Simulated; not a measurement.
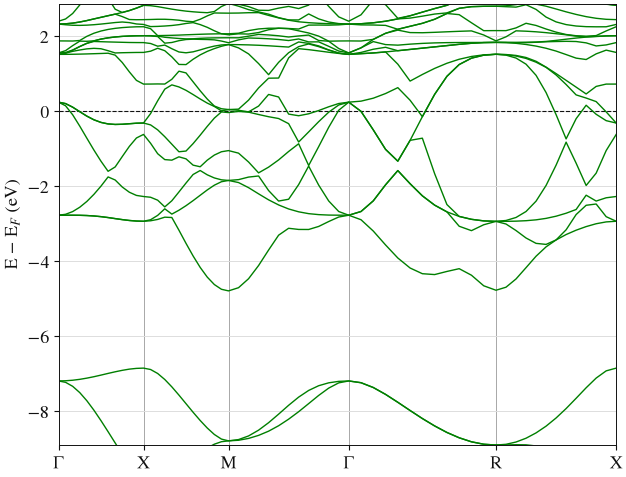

Band structure. Energies are counted from the Fermi level.

Q: What lattice type does the k path imply?

A: A simple cubic lattice: the path Γ–X–M–Γ–R–X runs through the special points of its Brillouin zone.

System: ThPb₃, space group Pm-3m, 4 atoms in the cell; cubic a = 4.855 Å.

Computed with an electronic-structure code: r2SCAN, all-electron LAPW, no spin polarisation, no spin-orbit coupling, 6×6×6 k mesh, Fermi-Dirac smearing of 0.05 eV.

Q: Is there a gap at the Fermi level?

A: A metal: bands cross the Fermi level along this path.

Q: Which levels at R lie nearest to the Fermi level?

A: At R the nearest levels lie 2.94 eV below and 1.52 eV above the Fermi level.

Spin-orbit coupling is left out, which matters for Th and Pb. Bands are joined in order of energy, so crossings between the computed points show as kinks or gaps.

Run time: the r2SCAN band structure behind this (4 atoms in its input) needed 24 s of wall time on 4 threads of Intel Xeon Platinum 8375C (Ice Lake), with a peak memory of 0.75 GiB. The host was shared, and the program was a development build.
